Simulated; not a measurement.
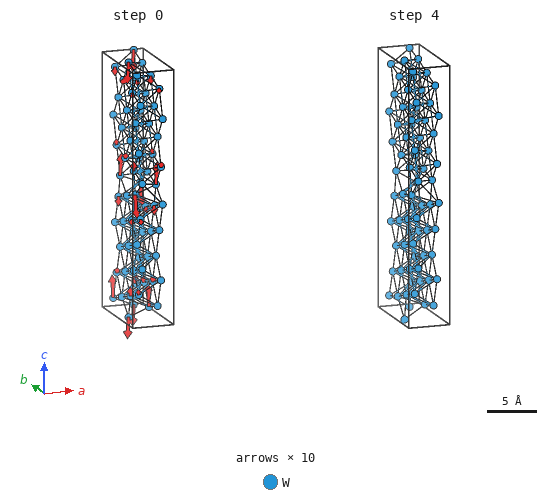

The structure of an interface cell of composition W before (left) and after (right) a relaxation, at one scale. The red arrows give the displacements (the part carried along by the change of the cell is left out), magnified 10 times.

The picture is a ball-and-stick view of the conventional cell (2 times the calculation's cell) (origin shifted), seen slightly off an axis. Lengths and directions refer to the drawn axes.

Case: symmetric tilt boundary Sigma 9 (4 1 1), mirror between planes, shift [0.5, 0].

Method: DFT PBE, scalar-relativistic, plane waves, PAW.

The input:
```yaml
crystal:
  lattice:
    - [4.5022272031, 0.0, 0.0]
    - [-2.2511136016, 4.7753330787, 0.0]
    - [0.0, 0.0, 27.3133632188]
  atoms:
    - { symbol: W, position: [0.8333333333, 0.6666666667, 0.0685718013] }
    - { symbol: W, position: [0.1111111111, 0.2222222222, 0.0960444782] }
    - { symbol: W, position: [0.9444444444, 0.8888888889, 0.1784625086] }
    - { symbol: W, position: [0.2222222222, 0.4444444444, 0.2059351854] }
    - { symbol: W, position: [0.5, 1.0, 0.2334078622] }
    - { symbol: W, position: [0.3333333333, 0.6666666667, 0.3158258927] }
    - { symbol: W, position: [0.6111111111, 0.2222222222, 0.3432985695] }
    - { symbol: W, position: [0.4444444444, 0.8888888889, 0.4257166] }
    - { symbol: W, position: [0.7222222222, 0.4444444444, 0.4531892768] }
    - { symbol: W, position: [0.2777777778, 0.5555555556, 0.0136264477] }
    - { symbol: W, position: [0.5555555556, 0.1111111111, 0.0410991245] }
    - { symbol: W, position: [0.3888888889, 0.7777777778, 0.123517155] }
    - { symbol: W, position: [0.6666666667, 0.3333333333, 0.1509898318] }
    - { symbol: W, position: [0.7777777778, 0.5555555556, 0.2608805391] }
    - { symbol: W, position: [0.0555555556, 0.1111111111, 0.2883532159] }
    - { symbol: W, position: [0.8888888889, 0.7777777778, 0.3707712463] }
    - { symbol: W, position: [0.1666666667, 0.3333333333, 0.3982439232] }
    - { symbol: W, position: [0.0, 1.0, 0.4806619536] }
    - { symbol: W, position: [0.3333333333, 0.6666666667, 0.9259363814] }
    - { symbol: W, position: [0.6111111111, 0.2222222222, 0.8984637046] }
    - { symbol: W, position: [0.4444444444, 0.8888888889, 0.8160456741] }
    - { symbol: W, position: [0.7222222222, 0.4444444444, 0.7885729973] }
    - { symbol: W, position: [0.0, 1.0, 0.7611003205] }
    - { symbol: W, position: [0.8333333333, 0.6666666667, 0.67868229] }
    - { symbol: W, position: [0.1111111111, 0.2222222222, 0.6512096132] }
    - { symbol: W, position: [0.9444444444, 0.8888888889, 0.5687915828] }
    - { symbol: W, position: [0.2222222222, 0.4444444444, 0.5413189059] }
    - { symbol: W, position: [0.7777777778, 0.5555555556, 0.980881735] }
    - { symbol: W, position: [0.0555555556, 0.1111111111, 0.9534090582] }
    - { symbol: W, position: [0.8888888889, 0.7777777778, 0.8709910278] }
    - { symbol: W, position: [0.1666666667, 0.3333333333, 0.8435183509] }
    - { symbol: W, position: [0.2777777778, 0.5555555556, 0.7336276437] }
    - { symbol: W, position: [0.5555555556, 0.1111111111, 0.7061549668] }
    - { symbol: W, position: [0.3888888889, 0.7777777778, 0.6237369364] }
    - { symbol: W, position: [0.6666666667, 0.3333333333, 0.5962642596] }
    - { symbol: W, position: [0.5, 1.0, 0.5138462291] }
basis:
  ecutwfc: 420
kpoints:
  mp_grid: { grid: [8, 8, 2] }
hamiltonian:
  xc: pbe
scf:
  occupations: { method: gaussian, width: 0.1 }
output:
  forces: true
  stress: true
  eigenvalues: true
  populations: true
  write_density: true
  write_potential: true
  elf: true
  volumetric_format: npy
relax:
  adjacent_minimum: "off"
  f_tol: 0.02
  max_steps: 60
  cell: { fix: [a, b, alpha, beta, gamma], stress_tol: 0.1 }
```

Launched with:
```bash
dft run input.yaml --threads 4 --pin off --max-ram 11264MiB --backend cpu --events-out ev --progress --plain --runs-dir out
```

Question: Describe what moved and what it gained.

Answer: The run was cut off at its time limit before it had confirmed the relaxation, so the last structure need not be the relaxed one. The largest moves relative to the cell, 0.26 Å, are those of W10 and W28. W28 goes along [0 −1 −2]. The volume changes by +1.6 %, with a unchanged at 4.502 Å, b unchanged at 9.551 Å, c 27.313 → 27.749 Å (+1.6 %). Near-neighbour distances that change, for instance: W10–W19 2.453 → 2.854 Å, W18–W26 2.465 → 2.854 Å, W10–W28 2.422 → 2.660 Å, W18–W36 2.427 → 2.660 Å. After 4 geometry steps the energy has fallen by 3.533 eV per cell of the calculation. Largest force component: 4.7 eV/Å at the start, 0.027 eV/Å at the end. The pressure goes from 4.91 to −1.09 GPa. The run took 39 min on 4 threads of Arm Neoverse V2, on a shared host, peak memory 6.6 GiB.
